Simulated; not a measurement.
System: interstitial (added C) in Te₂W.

Structure:
```yaml
crystal:
  lattice:
    - [3.49990, 0.00000, 0.00000]
    - [-1.74990, 3.03100, 0.00000]
    - [0.00000, 0.00000, 13.74280]
  atoms:
    - { symbol: Te, position: [0.33333, 0.66667, 0.88280] }
    - { symbol: Te, position: [0.66667, 0.33333, 0.11720] }
    - { symbol: Te, position: [0.66667, 0.33333, 0.38280] }
    - { symbol: Te, position: [0.33333, 0.66667, 0.61720] }
    - { symbol: W, position: [0.33333, 0.66667, 0.25000] }
    - { symbol: W, position: [0.66667, 0.33333, 0.75000] }
```

Computed with an electronic-structure code: charge states of a point defect in a periodic supercell, each relaxed, energies over the elements' standard states with the Fermi level at the host's valence band top, point-charge and potential alignment terms added, no band filling term, levels over that top; plane waves with PAW datasets; energies extrapolated to zero smearing. Level: PBE with D3(BJ), allowed.

host atoms in supercell 24; wave cutoff 420 eV; k mesh 3×3×2; occupations Gaussian; smearing width 0.01 eV; k shift (0, 0, 0.5) (mesh steps); start displacement 0.06 Å; defect kind interstitial; removed element none; added element C; defect place (0, 0, 0) (fraction of the host cell vector); host gap 0.688 eV; static dielectric xx yy zz (20.41, 20.41, 11.98).

What does the calculation give for the formation energy of each charge state against the Fermi level?

The stable charge changes at 0.06 eV (+3/+2), 0.28 eV (+2/+1) and 0.48 eV (+1/0) above the valence band top. Of the charges run, the lowest is +3 at the valence band top, +1 at mid-gap and 0 at the conduction band bottom, 0.69 eV higher. With the Fermi level at mid-gap the formation energy is 5.8 eV against the elements' standard states.

```tsv
charge	formation energy with the Fermi level at the valence band top (eV)
+3	5.10
+2	5.16
+1	5.44
0	5.92
```

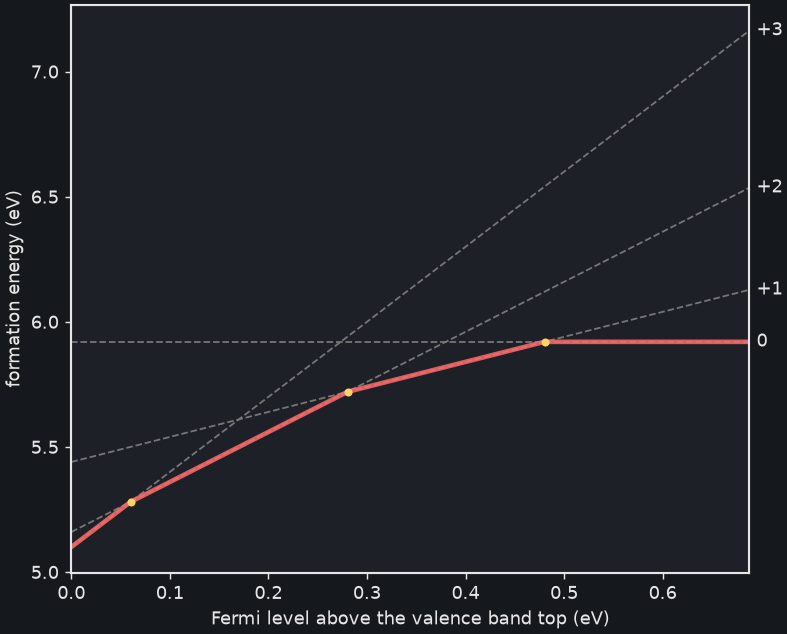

The thick line follows the lowest charge state; the axis spans the host's computed gap.

Limits of the calculation: a crossing between the sampled k points may be missed; charged cell in a neutralising background; coarse k mesh; fractional moment from partly filled bands; narrow smearing for a metal; odd k mesh can miss points on the zone edge; potential alignment in doubt; random start near the defect, other minima possible; small supercell; starting moments lost.

Wall-clock times: PBE+D3(BJ) single point (24 atoms), 5.5 s on 4 threads of AMD EPYC 7R43 (Zen 3); PBE+D3(BJ) relaxation (4 runs, 25 atoms), 4.5 to 16 min each on 4 threads of Intel Xeon Platinum 8259CL (Skylake/Cascade Lake). Launch command: `dft run input.yaml --threads 4 --pin off --max-ram 10240MiB --backend cpu --events-out ev --progress --plain --runs-dir out`. The times give a sense of scale, and aren't a controlled comparison. The machines were shared with other jobs. The program was a development build.
